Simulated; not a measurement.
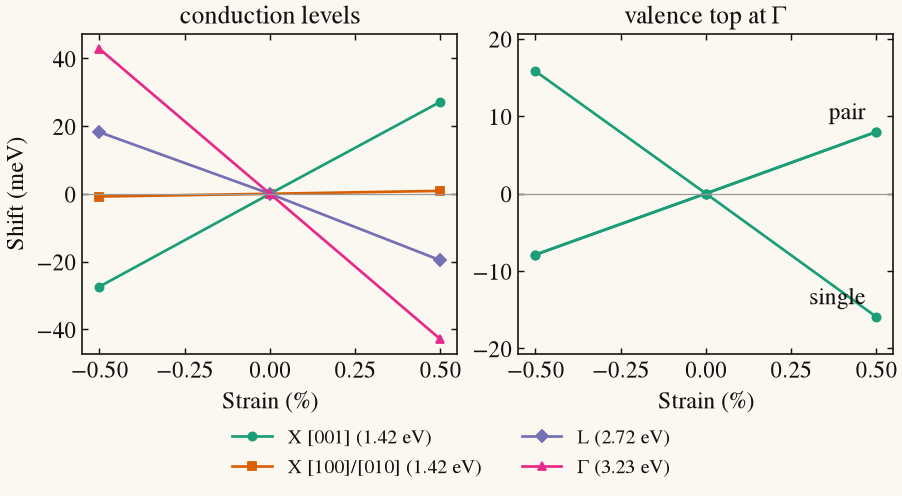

Shifts of the lowest conduction level at the points named, against the centre of the valence top at Γ (unstrained energies in the legend), and the splitting of that top about its centre. Directions are on the cubic axes.

System: zincblende AlP, space group F-43m, 2 atoms in the primitive cell, in a cell relaxed beforehand; cubic a = 5.434 Å. Here the cell is stretched along z by ±0.5 %, with x and y held, and the atoms are carried along without relaxing. Level of theory: LDA, built-in PAW set, no spin polarisation, no spin-orbit coupling, 8×8×8 k mesh, 420 eV cutoff, fixed occupations.

How fast does each conduction level move?

Answer. For each 1 % of strain: +55 meV at X [001], +2 meV at X [100]/[010], −38 meV at L and −86 meV at Γ.

What shear deformation potential follows for the X valleys?

Answer. For the X valleys E[001] − E[100] = Ξu (εzz − εxx), and the splitting is +53 meV for 1 %, so Ξu = 5.3 eV.

How does the valence top split?

Answer. The threefold valence top splits at 48 meV for each 1 % of strain; under tension the single level lies below the pair. With E(single) − E(pair) = 3b (εzz − εxx), b = −1.59 eV.

The PAW data sets were made with another functional. LDA, GGA and most meta-GGA functionals understate gaps. Spin-orbit coupling, left out here, splits this threefold top even without strain.

Cost: 3 timed runs behind this (inputs of 2 atoms) took 1.5 to 2.5 s of wall time each, on one thread of Arm Neoverse V2. Launch command: `dft run input.yaml --threads 1 --pin off --max-ram 3072MiB --backend cpu --events-out ev --progress --plain --runs-dir out`. The hosts were shared, so the times are rough. The program was a development build.
